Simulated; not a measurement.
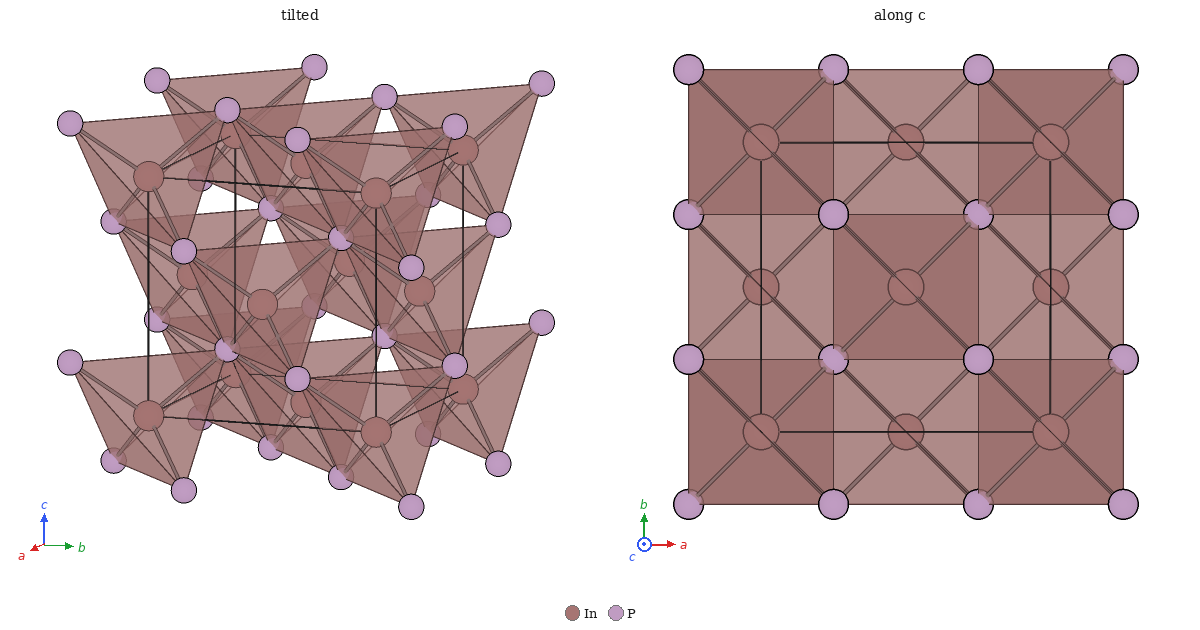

This polyhedral model is shown slightly off an axis and along the c axis. Thin lines show the conventional unit cell, with boundary atoms drawn in all their periodic places. Some atoms of the next cells are drawn as well.

InP, zinc blende (sphalerite type), space group F-43m (No. 216), a = 5.960 Å, b = 5.960 Å, c = 5.960 Å, α = 90.00°, β = 90.00°, γ = 90.00°. Origin of the cell: a structure as deposited in the Crystallography Open Database. Earlier steps of the study, as a rule a relaxation of our own, may have changed the cell and positions, so they can lie some per cent off the listed ones. It was run through an electronic-structure code as a DFT input.

This one geometry was computed with an electronic-structure code (DFT, plane waves, PAW) at four levels of theory: PBEsol, PBE with spin-orbit coupling, r2SCAN and PBE.

**Which level gives the highest pressure at this volume, and what does that say about its equilibrium volume?**

Highest: PBE with spin-orbit coupling (-0.1 GPa) and PBE (0.0 GPa), which points to the largest equilibrium volume. Lowest, with the smallest volume: PBEsol (-2.5 GPa). Levels within 0.5 GPa of each other can't be told apart.

**How does the band gap change with the level of theory?**

PBEsol: a gap of 0.35 eV, direct; PBE with spin-orbit coupling: a gap of 0.41 eV, direct; PBE: a gap of 0.44 eV, direct; r2SCAN: a gap of 0.87 eV, direct.

**Collect the results in a table.**

| level | cutoff (eV) | k-mesh of the run's cell | gap (eV) | pressure (GPa) |
| --- | --- | --- | --- | --- |
| PBEsol | 420 | 10×10×10 | 0.35 | -2.5 |
| PBE with spin-orbit coupling | 420 | 10×10×10 | 0.41 | -0.1 |
| r2SCAN | 500 | 10×10×10 | 0.87 | -1.7 |
| PBE | 420 | 10×10×10 | 0.44 | 0.0 |

Gaps are taken on the k-mesh or band path of each run.

Wall time of the runs with 2 atoms in the input: PBE single point with spin-orbit coupling, 30 s; PBE single point, 31 s; PBEsol single point, 40 s; r2SCAN single point, 53 s. They ran on one thread of Arm Neoverse V1 or Intel Xeon at 2.7 GHz. Launch command: `dft run input.yaml --threads 1 --pin off --max-ram 2560MiB --backend cpu --events-out ev --progress --plain --runs-dir out`. Each time covers all that its run computed. The hosts were shared, so the times are rough. The program was a development build.
